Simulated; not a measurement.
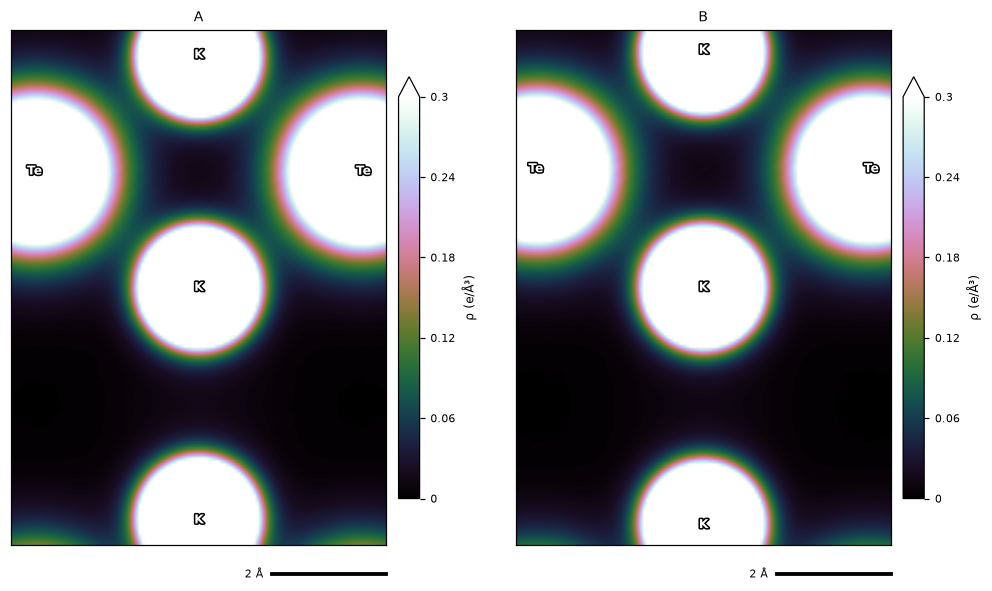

K$_{2}$Te. The valence charge density (pseudo) of two cells that differ in size, on the (11̄0) plane of each (indices in the axes of the calculation cell), at one length scale and on one colour scale; one has 45.1 and the other 47.8 Å³ an atom.

The calculation used an electronic-structure code, DFT PBE, scalar-relativistic, plane waves, PAW.

Core electrons are frozen (PAW), and the valence fields are smoothed inside the atomic spheres.

Question: Which is the denser cell? Describe the effect of the change.

Answer: Panel A is the smaller cell, by 6 % in volume. From the larger cell to the smaller, K–Te goes from 3.60 to 3.53 Å, and the density at its midpoint from 0.09 to 0.1 e/Å³; the pressure goes from −0.4 to 0.4 GPa; the Kohn–Sham gap goes from 2.1 eV to 2.2 eV.

Of two timed runs behind this (PBE single point; inputs of 3 atoms), the shorter took 1.4 s of wall time and the longer 1.5 s, on 2 threads (processor not recorded). The program was a development build.
